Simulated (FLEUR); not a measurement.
# HgS: 7 runs along one coordinate

System: HgS (F-43m, 2 atoms in the cell).
Method: Kohn-Sham DFT of a periodic cell, PBE, all-electron, no spin polarisation (FLEUR MaX-R8.1 (later development tree)).

The 7 runs differ only in the geometry, by an even scaling of the cell at fixed fractional positions. The structure derives from an entry of the Crystallography Open Database.

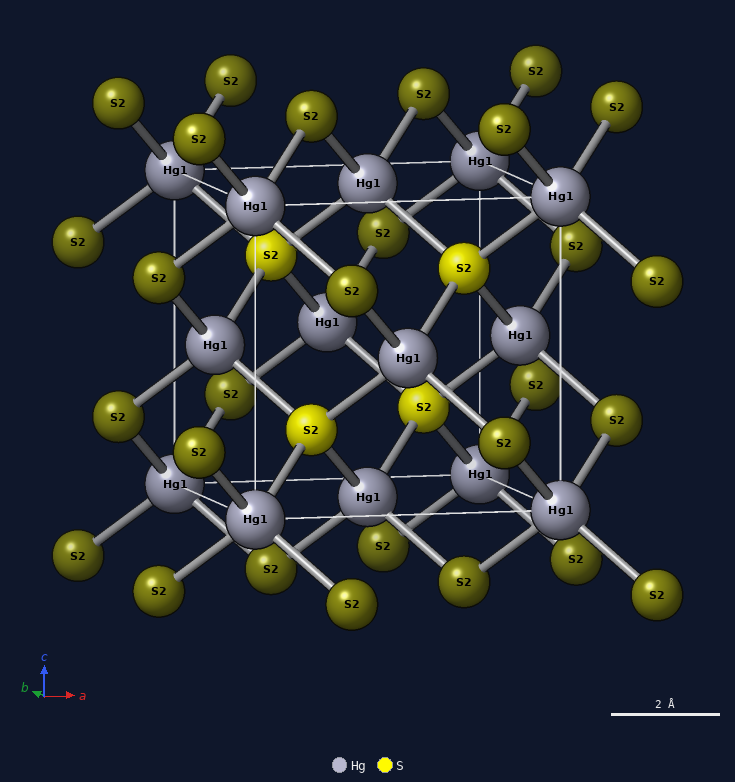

Figure 1. The structure of run 4 (ball-and-stick view of the cell 4 times as large as that of the calculation, set on its symmetry axes, seen slightly off an axis; neighbours outside the cell are drawn fainter; atoms are numbered from 1 in the order of the input).

### Input of run 4
```
<?xml version="1.0" encoding="UTF-8" standalone="no"?>
<fleurInput fleurInputVersion="0.39">
   <comment>
      HgS                                                                                                 
   </comment>
   <calculationSetup>
      <cutoffs Kmax="4.85" Gmax="15.0" GmaxXC="15.0" numbands="0"/>
      <scfLoop itmax="60" minDistance="0.00001" maxIterBroyd="15" imix="Anderson" alpha="0.05" precondParam="0.0" spinf="2.0" sdNocoIR="T"/>
      <coreElectrons ctail="T" frcor="F" kcrel="0" coretail_lmax="0"/>
      <xcFunctional name="pbe" relativisticCorrections="F"/>
      <magnetism jspins="1"/>
      <soc l_soc="F" theta="0.0" phi="0.0" spav="F"/>
      <expertModes spex="0" secvar="F"/>
      <geometryOptimization l_f="T" forcealpha="1.0" forcemix="BFGS" epsdisp="0.0005" epsforce="0.0002"/>
      <ldaU l_linMix="F" mixParam="0.05" spinf="1.0"/>
   </calculationSetup>
   <cell>
      <bzIntegration valenceElectrons="26.0" mode="hist" fermiSmearingEnergy="0.00183747">
         <kPointListSelection listName="default-1"/>
         <!-- k-points included here -->
         <xi:include xmlns:xi="http://www.w3.org/2001/XInclude" href="kpts.xml"> </xi:include>
      </bzIntegration>
      <!-- symmetry operations included here -->
      <xi:include xmlns:xi="http://www.w3.org/2001/XInclude" href="sym.xml"> </xi:include>
      <bulkLattice scale="1.0">
         <bravaisMatrix>
            <row-1>    0.0000000000000000     5.5290551816609099     5.5290551816609099</row-1>
            <row-2>    5.5290551816609099     0.0000000000000000     5.5290551816609099</row-2>
            <row-3>    5.5290551816609099     5.5290551816609099     0.0000000000000000</row-3>
         </bravaisMatrix>
      </bulkLattice>
   </cell>
   <atomSpecies>
      <species name="Mercury (Hg)" element="Hg" atomicNumber="80">
         <mtSphere radius="2.28" gridPoints="781" logIncrement="0.017"/>
         <atomicCutoffs lmax="9" lnonsphr="7"/>
         <electronConfig flipSpins="F">
            <coreConfig>(1s1/2) (2s1/2) (2p1/2) (2p3/2) (3s1/2) (3p1/2) (3p3/2) (4s1/2) (3d3/2) (3d5/2) (4p1/2) (4p3/2) (4d3/2) (4d5/2) (4f5/2) (4f7/2)</coreConfig>
            <valenceConfig>(5s1/2) (5p1/2) (5p3/2) (6s1/2) (5d3/2) (5d5/2)</valenceConfig>
         </electronConfig>
         <energyParameters s="6" p="6" d="5" f="5"/>
         <lo type="SCLO" l="0" n="5" eDeriv="0"/>
         <lo type="SCLO" l="1" n="5" eDeriv="0"/>
         <lo type="SCLO" l="1" n="5" eDeriv="1"/>
         <lo type="SCLO" l="2" n="5" eDeriv="2"/>
         <lo type="SCLO" l="3" n="5" eDeriv="2"/>
      </species>
      <species name="Sulfur (S)" element="S" atomicNumber="16">
         <mtSphere radius="2.02" gridPoints="687" logIncrement="0.017"/>
         <atomicCutoffs lmax="8" lnonsphr="6"/>
         <electronConfig flipSpins="F">
            <coreConfig>(1s1/2) (2s1/2) (2p1/2) (2p3/2)</coreConfig>
            <valenceConfig>(3s1/2) (3p1/2) (3p3/2)</valenceConfig>
            <stateOccupation state="(3p1/2)" spinUp="0.666667" spinDown="0.666667"/>
            <stateOccupation state="(3p3/2)" spinUp="1.333333" spinDown="1.333333"/>
         </electronConfig>
         <energyParameters s="3" p="3" d="3" f="4"/>
         <lo type="SCLO" l="0" n="3" eDeriv="2"/>
         <lo type="SCLO" l="1" n="3" eDeriv="2"/>
         <lo type="SCLO" l="2" n="3" eDeriv="2"/>
         <lo type="SCLO" l="3" n="4" eDeriv="2"/>
      </species>
   </atomSpecies>
   <atomGroups>
      <atomGroup species="Mercury (Hg)">
         <relPos label="                   1">.0000000000 .0000000000 .0000000000</relPos>
         <force calculate="T" relaxXYZ="TTT"/>
      </atomGroup>
      <atomGroup species="Sulfur (S)">
         <relPos label="                   2">-1.000/4.000 -1.000/4.000 -1.000/4.000</relPos>
         <force calculate="T" relaxXYZ="TTT"/>
      </atomGroup>
   </atomGroups>
   <output dos="F" band="F" slice="F">
      <checks vchk="F" cdinf="F"/>
      <bandDOS minEnergy="-.5*Htr" maxEnergy="0.5*Htr" sigma="0.015" storeEVData="T"/>
      <vacuumDOS vacdos="F" integ="F" star="F" nstars="0" locx1="0.0" locy1="0.0" locx2="0.0" locy2="0.0" nstm="0" tworkf="0.0"/>
      <unfoldingBand unfoldBand="F" supercellX="1" supercellY="1" supercellZ="1"/>
      <plotting iplot="0" polar="F">
         <plot TwoD="T" vec1="  1.0  0.0  0.0" vec2="  0.0  1.0  0.0" vec3="  0.0  0.0  1.0" zero="  0.0  0.0  0.0" file="plot"/>
      </plotting>
      <chargeDensitySlicing numkpt="0" minEigenval="0.0" maxEigenval="0.0" nnne="0" pallst="F"/>
      <specialOutput eonly="F"/>
      <moessbauerParams electricFieldGradient="T" isomerShift="T" coreHyperfine="T" valenceHyperfine="T"/>
      <magneticCircularDichroism mcd="F" energyLo="-10.0" energyUp="0.0"/>
   </output>
  <!-- We include the file relax.xml here to enable relaxations (see documentation) -->
  <xi:include xmlns:xi="http://www.w3.org/2001/XInclude" href="relax.xml"> <xi:fallback/> </xi:include>
</fleurInput>
```

Command:
```bash
inpgen -f crystal.txt -profile fastHighL; fleur_MPI
```

Run 2 has the same physical settings and fractional positions; its lattice vectors (Å) are:
```
   0.000000    2.886307    2.886307
   2.886307    0.000000    2.886307
   2.886307    2.886307    0.000000
```

### Results, with one run withheld

| run | volume per atom (Å³) | free energy per atom, from the lowest run given (meV) |
| --- | --- | --- |
| 1 | 23.544 | 85.44 |
| 2 | 24.045 | ? |
| 3 | 24.546 | 38.42 |
| 4 | 25.047 | 22.63 |
| 5 | 25.548 | 11.25 |
| 6 | 26.049 | 3.85 |
| 7 | 26.550 | 0.00 |

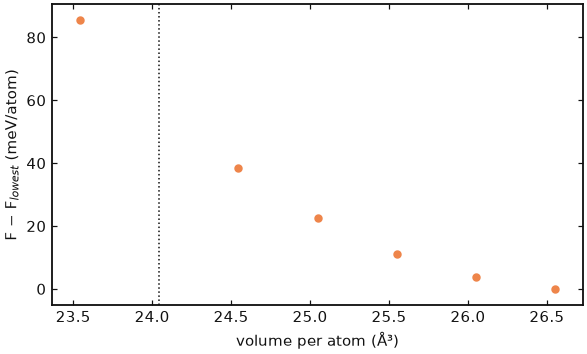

Figure 2. Free energy per atom of the runs given; the dotted line marks run 2.

What should run 2 give?

A cubic polynomial in V^(−2/3) (the Birch–Murnaghan form), fitted to the 6 runs given, misses them by at most 0.01 meV per atom. With x = V^(−2/3) − 0.11640 Å⁻², it reads F = 19.173 + 7991.7 x + 8.1499e+05 x² + 2.9348e+06 x³ (meV per atom). At run 2 it gives 59.17 meV per atom, and the run itself gives 59.15. The fit has no minimum inside this range.

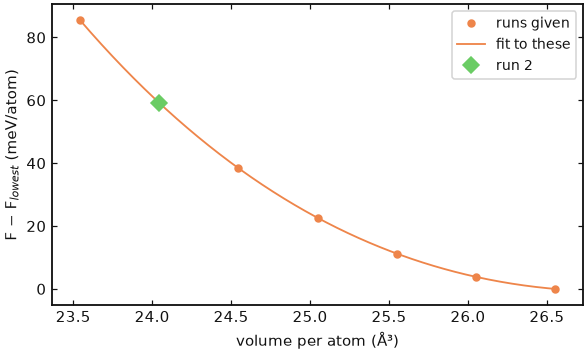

Figure 3. The fit and the withheld run.

### Output (run 2)
```
Welcome to FLEUR        (www.flapw.de)
      MaX-Release 8.1          (www.max-centre.eu)

 ========== k-point set info ==========
 Selected k-point list: default-1
 k-point list type: mesh
 8 x 8 x 8
 Number of k points: 29

 ------------Calculation Setup---------------------------
 Number of MPI-tasks      :            1
 Number of PE/node        :            1
 Number of OMP-threads    :            1
 Most efficient MPI parallelization for:
           1          29
 Additional eigenvalue parallelization possible
 Number of basis functions:          708
 Approximate size of matrices (H+S) per k-point:         0.015 GB
 --------------------------------------------------------

 Iteration:     1   Distance:      11.02945288 me/bohr^3

 Iteration:     2   Distance:      10.03836137 me/bohr^3

 Iteration:     3   Distance:       5.16004571 me/bohr^3

 Iteration:     4   Distance:       1.69637674 me/bohr^3

 Iteration:     5   Distance:       1.17780374 me/bohr^3

 Iteration:     6   Distance:       0.25999821 me/bohr^3

 Iteration:     7   Distance:       0.12027761 me/bohr^3

 Iteration:     8   Distance:       0.03054258 me/bohr^3

 Iteration:     9   Distance:       0.00455803 me/bohr^3

 Iteration:    10   Distance:       0.00275266 me/bohr^3

 Iteration:    11   Distance:       0.00086899 me/bohr^3

 Iteration:    12   Distance:       0.00009418 me/bohr^3

 Iteration:    13   Distance:       0.00009399 me/bohr^3

 Iteration:    14   Distance:       0.00001592 me/bohr^3

 Iteration:    15   Distance:       0.00000184 me/bohr^3

 ********************************************************************
 Run finished successfully
 Stop message:
   all done
 ********************************************************************
```

Notes: Spin–orbit coupling is left out, which matters for Hg.

Wall times with 2 atoms in the input: PBE equation of state (6 runs), 2 to 2.7 min each; PBE single point, 3.1 min. They ran on one thread of Intel Xeon Platinum 8259CL (Skylake/Cascade Lake). The times give a sense of scale, and aren't a controlled comparison. The hosts were shared with other jobs, which can slow a run.
